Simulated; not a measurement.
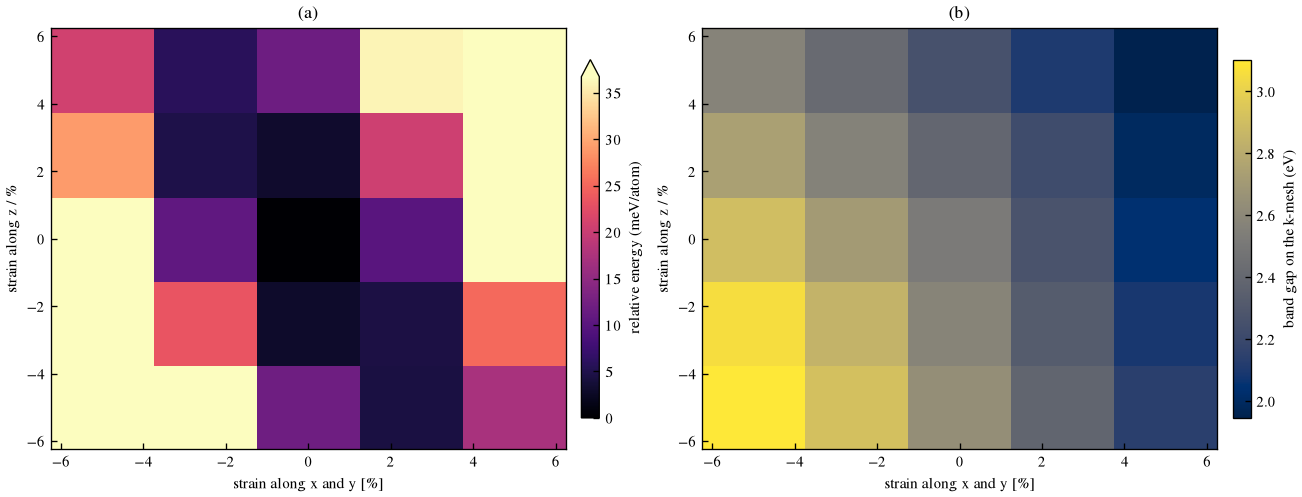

MgSe (F-43m, No. 216; 2 atoms in the cell). The cell is strained homogeneously, by one strain along x and y and another along z, with fractional coordinates fixed (x, y and z along the cube axes). First axis: strain along x and y. Second axis: strain along z. Grid: 5 × 5 points. Points are written as (first, second). Energies are in meV/atom, from the lowest grid point. The reference cell is the one listed in the database, not relaxed at this level. Computed with an electronic-structure code, DFT PBEsol, scalar-relativistic, plane waves, PAW. Settings: cutoff 420 eV, k-mesh 8×8×8, gaussian smearing 0.05 eV, no spin polarisation.

Panel (a) is the energy; panel (b) is the computed band gap on the k-mesh, in eV.

In the figure: one coloured cell a grid point, one colour for all values above the top of the scale.

Question: How does the band gap on the k-mesh vary over the map, and what is it at the lowest grid point?

Answer: It runs from 1.95 eV at (5.0 %, 5.0 %) to 3.10 eV at (−5.0 %, −5.0 %). At the lowest grid point, (0.0 %, 0.0 %), it is 2.52 eV.

| strain along z ↓, strain along x and y → | −5.0 | −2.5 | 0.0 | 2.5 | 5.0 |
| --- | --- | --- | --- | --- | --- |
| 5.0 | 2.57 | 2.42 | 2.26 | 2.10 | 1.95 |
| 2.5 | 2.74 | 2.56 | 2.39 | 2.22 | 1.99 |
| 0.0 | 2.90 | 2.71 | 2.52 | 2.27 | 2.04 |
| −2.5 | 3.06 | 2.85 | 2.58 | 2.33 | 2.09 |
| −5.0 | 3.10 | 2.92 | 2.64 | 2.38 | 2.14 |
